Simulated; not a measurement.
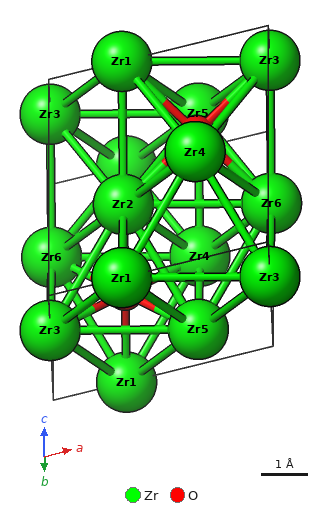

Starting structure of crystalline Zr3O (set up in P6_322). The picture is a ball-and-stick view of the cell of the calculation, seen from a free direction.

Method: DFT PBE, scalar-relativistic, plane waves, PAW.

Input
```yaml
crystal:
  lattice:
    - [5.6172009101, 0.0, 0.0]
    - [-2.8086004551, 4.8646386863, 0.0]
    - [0.0, 0.0, 5.185]
  atoms:
    - { symbol: Zr, position: [0.3333, 0.0, 0.0] }
    - { symbol: Zr, position: [0.3333, 0.3333, 0.5] }
    - { symbol: Zr, position: [0.0, 0.3333, 0.0] }
    - { symbol: Zr, position: [0.6667, 0.0, 0.5] }
    - { symbol: Zr, position: [0.6667, 0.6667, 0.0] }
    - { symbol: Zr, position: [0.0, 0.6667, 0.5] }
    - { symbol: O, position: [0.3333333333, 0.6666666667, 0.25] }
    - { symbol: O, position: [0.6666666667, 0.3333333333, 0.75] }
basis:
  ecutwfc: 420
kpoints:
  mp_grid: { grid: [6, 6, 8] }
hamiltonian:
  xc: pbe
scf:
  occupations: { method: gaussian, width: 0.1 }
output:
  forces: true
  stress: true
  eigenvalues: true
relax:
  adjacent_minimum: "off"
  f_tol: 0.005
  max_steps: 80
  cell: { stress_tol: 0.05 }
```

Launched with:
```bash
dft run input.yaml --threads 2 --pin off --max-ram 5120MiB --backend cpu --events-out ev --progress --plain --runs-dir out
```

### What does the optimiser find from here?

The largest moves relative to the cell, 0.034 Å, are those of Zr1, Zr2, Zr3, Zr4, Zr5 and Zr6. Zr6 goes along −b. O stays in place. The volume changes by +1.8 %, with a = b 5.617 → 5.650 Å (+0.6 %), c 5.185 → 5.215 Å (+0.6 %). Some distances before and after: Zr1–Zr3 3.243 → 3.321 Å, Zr1–Zr2 3.198 → 3.237 Å, Zr1–Zr4 3.198 → 3.177 Å, Zr1–Zr3 (another image) 3.243 → 3.233 Å. The space group stays P6_322 (No. 182). After 3 accepted moves (5 points after the start) the energy has fallen by 7.6 meV per atom. The largest force component goes from 0.47 to 0.00014 eV/Å. Pressure: 1.87 GPa at the start and 0.03 GPa at the end. The line search rejected the trial step at point 1 of the run, counted from 0. At 1 point the geometry stayed and the basis and grid were re-selected for the new cell (energy shift of 0.4 meV per atom at most each time). Cost: 91 s on 2 threads of Arm Neoverse V1 (shared host), peak memory 0.51 GiB.

History of the run:

```
step  E − E(0), meV/atom  largest force component, eV/Å  pressure, GPa  volume, Å³/atom                      note
   0                0.00                         0.4650           1.87           17.710                          
   1              102.63                         0.9866          -5.35           19.569                  rejected
   2               -3.66                         0.3096          -0.56           18.181                          
   3               -7.21                         0.0063           0.01           18.022                          
   4               -7.21                         0.0000           0.00           18.025                          
   5               -7.59                         0.0001           0.03           18.025  same geometry, new basis
```
